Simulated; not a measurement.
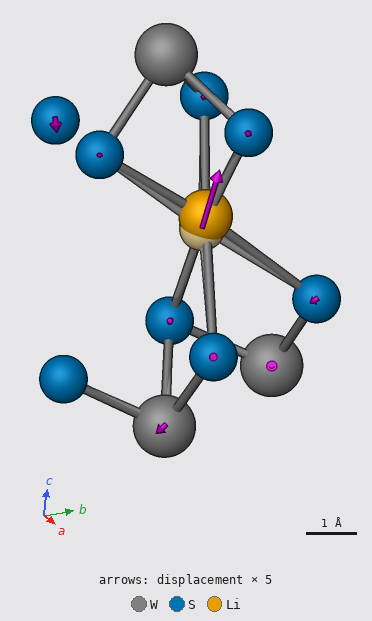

This is a relaxation of a defect cell of composition LiW$_{4}$S$_{8}$. The starting structure is drawn faded, the final one solid; purple arrows show the displacements, magnified 5 times.

Style: ball-and-stick. Shown: the atoms within 4.2 Å of the atom that moves most (axes of the cell of the calculation, reduced to other axes), slightly off an axis. Lengths and directions refer to the drawn axes.

Case: Li interstitial, charge +0, atoms relaxed.

All numbers below come from DFT PBE, scalar-relativistic, plane waves, PAW. Set-up: plane-wave cutoff 420 eV; k-point mesh 3 × 3 × 3; occupations gaussian; smearing width 0.02 eV; collinear spin; atoms relaxed in a fixed cell; force threshold 0.02 eV/Å; at most 60 steps.

### What did the optimiser do to the structure, and how much energy did it gain?

The largest move is that of the Li atom, 0.26 Å along [−1 1 2]. By element the largest moves are Li 0.26 Å, S 0.07 Å, W 0.06 Å. The cell doesn't change. Among the contacts that change: Li–S 2.936 → 2.668 Å, Li–S 2.754 → 2.990 Å, Li–S 2.871 → 2.662 Å, Li–S 2.822 → 2.997 Å. Among the angles between lasting bonds that change: S–Li–S 68.8° → 73.3°, S–W–S 81.0° → 83.8°, S–W–S 82.4° → 79.9°. Over 5 accepted moves (6 points after the start) the energy falls by 71.4 meV per cell of the calculation. Largest force component: 0.27 eV/Å at the start, 0.0077 eV/Å at the end. 1 step only repeated the SCF at the same geometry. The program noted that the starting moments weren't kept. The run took 120 s on 4 threads of Arm Neoverse V2, on a shared host, peak memory 0.96 GiB.

Limits of the set-up: the periodic images lie only 6.4 Å apart, so the values are limited by the cell's size.
